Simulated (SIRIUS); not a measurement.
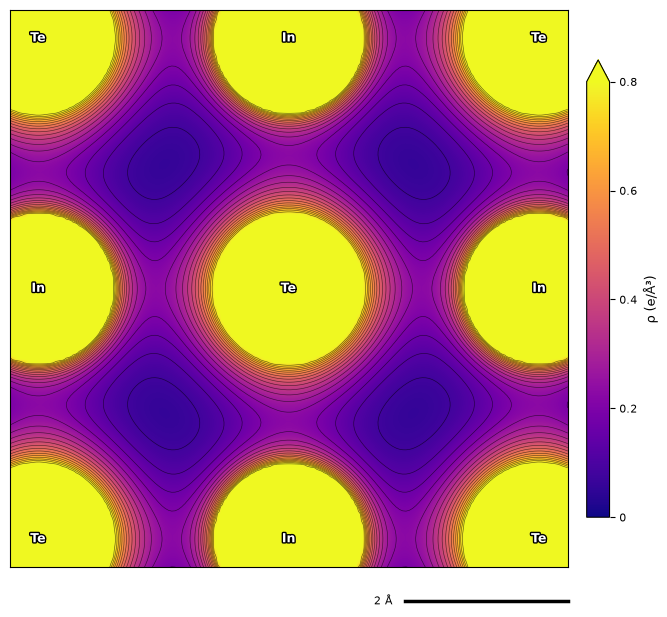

Figure. InTe. Electron density on the (010) plane of the conventional cell.

Space group Fm-3m.

Level of theory: Kohn-Sham DFT of a periodic cell, PBEsol, all-electron FP-LAPW (SIRIUS).

The calculation treats all electrons.

Read the bonding off the picture.

- Atoms in the plane: Te and In.
- In–Te (3.08 Å): ρ at the midpoint is about 0.24 e/Å³.
- Between the atoms the lowest density in this plane is 0.06 e/Å³.

Run time: a run of the PBEsol single point behind this (2 atoms in its input) needed 48 s on one thread of Intel Xeon 6975P-C (Granite Rapids). The host was shared with other jobs.
